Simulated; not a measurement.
C: several calculations on one system

### Relaxation

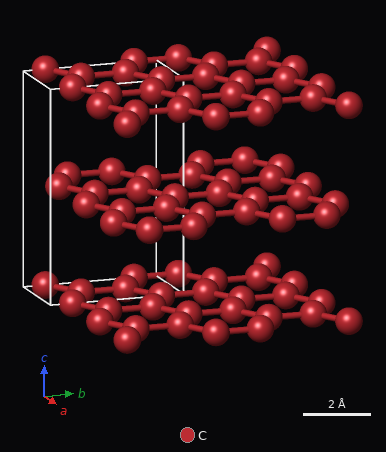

Starting structure of a crystal of C (set up in Fmmm). The picture is a ball-and-stick view of the conventional cell (4 times the calculation's cell), repeated 3 × 2 × 1 with one cell outlined, seen slightly off an axis. Lengths and directions refer to the drawn axes.

Computed with DFT r2SCAN, scalar-relativistic, plane waves, PAW.

The input:
```yaml
crystal:
  lattice:
    - [0.0, 2.127, 3.348]
    - [1.228, 0.0, 3.348]
    - [1.228, 2.127, 0.0]
  atoms:
    - { symbol: C, position: [0.16667, 0.83333, 0.16667] }
    - { symbol: C, position: [0.83333, 0.16667, 0.83333] }
basis:
  ecutwfc: 500
kpoints:
  mp_grid: { grid: [14, 14, 14] }
hamiltonian:
  xc: r2scan
scf:
  occupations: { method: gaussian, width: 0.02 }
output:
  forces: true
  stress: true
  eigenvalues: true
relax:
  adjacent_minimum: "off"
  f_tol: 0.005
  max_steps: 80
  cell: { stress_tol: 0.05 }
```

Command:
```bash
dft run input.yaml --threads 1 --pin off --max-ram 2560MiB --backend cpu --events-out ev --progress --plain --runs-dir out
```

### What does the optimiser find from here?

After 5 accepted moves (7 points after the start) the energy has fallen by 3.1 meV per atom. The largest force component goes from 0.029 to under 0.0001 eV/Å. The pressure goes from 0.44 to 0.01 GPa. The SCF was repeated twice at an unchanged geometry on a basis and grid sized afresh for the cell, which shifted the energy by 0.2 meV per atom at most. The atoms keep their places relative to the cell (all moves are under 0.005 Å). The volume changes by +6.4 %, with a unchanged at 2.456 Å, b unchanged at 4.254 Å, c 6.696 → 7.124 Å (+6.4 %). The space group stays Fmmm (No. 69). Cost: 64 s on 1 thread of Intel(R) Xeon(R) Processor @ 2.70GHz, on a shared host, peak memory 0.5 GiB.

After the run, drawn alike:

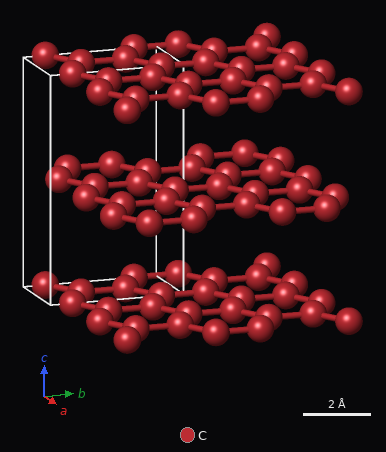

### Scan

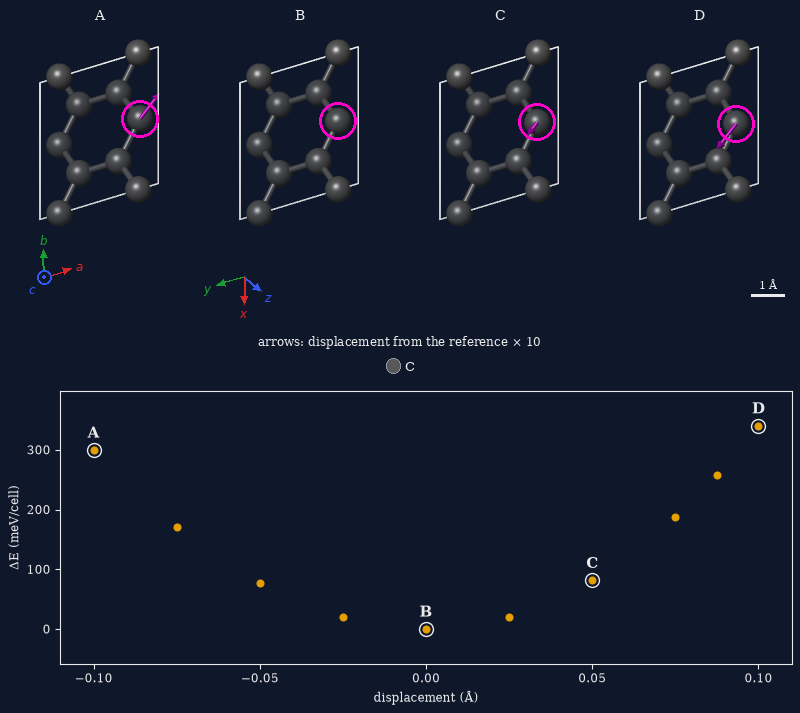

A scan of crystalline C (Fmmm): a C atom (one in each cell of 8 atoms) is moved along Cartesian [1 1 0], all else fixed. The lettered frames are marked on the plot. A ball-and-stick model of the cell of the calculation, seen along the c axis. The ringed atoms are those of the scanned coordinate. Purple arrows: displacements from the reference.

The calculation used DFT r2SCAN, scalar-relativistic, plane waves, PAW. (plane-wave cutoff 500 eV; k-point mesh 8 × 8 × 8; occupations gaussian; smearing width 0.05 eV; no spin polarisation). Energies (free energies at the smearing named) are counted from the relaxed crystal.

**Read off the main features of the energy profile.**

The lowest computed point lies at the displacement 0.00 Å (0 meV/cell). The end points stand at 300 meV/cell (−0.10 Å) and 340 meV/cell (0.10 Å). A fit over the points gives a curvature at zero of about 63 eV/Å². The well is nearly symmetric. At the highest point the shortest interatomic distance is 1.32 Å, against 1.42 Å in the reference. The distortion takes the space group from Fmmm to Cm.

The computed points:

| displacement (Å) | ΔE (meV/cell) |
| --- | --- |
| −0.1000 | 300 |
| −0.0750 | 171 |
| −0.0500 | 77 |
| −0.0250 | 20 |
| 0.0000 | 0 |
| 0.0250 | 20 |
| 0.0500 | 81 |
| 0.0750 | 187 |
| 0.0875 | 258 |
| 0.1000 | 340 |

### Scan

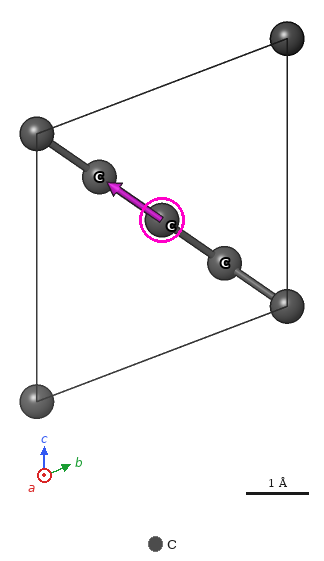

A crystal of C (Fmmm): C1 (one in each cell of 8 atoms) is moved towards the nearest copy of atom 2 (C) at 2.456 Å, all else fixed. The picture shows the reference cell. The purple arrows give the direction of positive displacement. The ringed atoms are those of the scanned coordinate. The picture is a ball-and-stick view of the cell of the calculation, seen along the a axis.

These are results of DFT r2SCAN, scalar-relativistic, plane waves, PAW, not measurements. Settings: plane-wave cutoff 500 eV; k-point mesh 8 × 8 × 8; occupations gaussian; smearing width 0.05 eV; no spin polarisation. Energies (free energies at the smearing named) are counted from the relaxed crystal.

Input
```yaml
crystal:
  lattice:
    - [0.0, -4.2535130786, 0.0]
    - [-2.4558424086, -2.1267565393, -3.5617636578]
    - [2.4558424086, -2.1267565393, -3.5617636578]
  atoms:
    - { symbol: C, position: [0.8332960723, 0.5, 0.5] }
    - { symbol: C, position: [0.8332960723, 0.0, 0.0] }
    - { symbol: C, position: [0.3332960723, 0.75, 0.25] }
    - { symbol: C, position: [0.3332960723, 0.25, 0.75] }
    - { symbol: C, position: [0.1667039277, 0.5, 0.5] }
    - { symbol: C, position: [0.1667039277, 0.0, 1.0] }
    - { symbol: C, position: [0.6667039277, 0.75, 0.25] }
    - { symbol: C, position: [0.6667039277, 0.25, 0.75] }
basis:
  ecutwfc: 500
kpoints:
  mp_grid: { grid: [8, 8, 8] }
hamiltonian:
  xc: r2scan
scf:
  occupations: { method: gaussian, width: 0.05 }
output:
  forces: true
  stress: true
  eigenvalues: true
```

Launched with:
```bash
dft run input.yaml --threads 1 --pin off --max-ram 2560MiB --backend cpu --events-out ev --progress --plain --runs-dir out
```

Give the energy at each point (the displacement: −0.30, −0.20, −0.10, 0.00, 0.05, 0.10, 0.15, 0.20, 0.25, 0.30 Å).

```csv
displacement (Å),energy change (eV/cell)
−0.30,3.11
−0.20,1.32
−0.10,0.32
0.00,0.00
0.05,0.08
0.10,0.32
0.15,0.73
0.20,1.32
0.25,2.11
0.30,3.11
```

Points that are alike by symmetry were computed once.

The lowest computed point lies at the displacement 0.00 Å (0.00 eV/cell). A fit over the points gives a curvature at zero of about 64 eV/Å². The well is symmetric. At the highest point the shortest interatomic distance is 1.17 Å, against 1.42 Å in the reference. The distortion takes the space group from Fmmm to Cm.
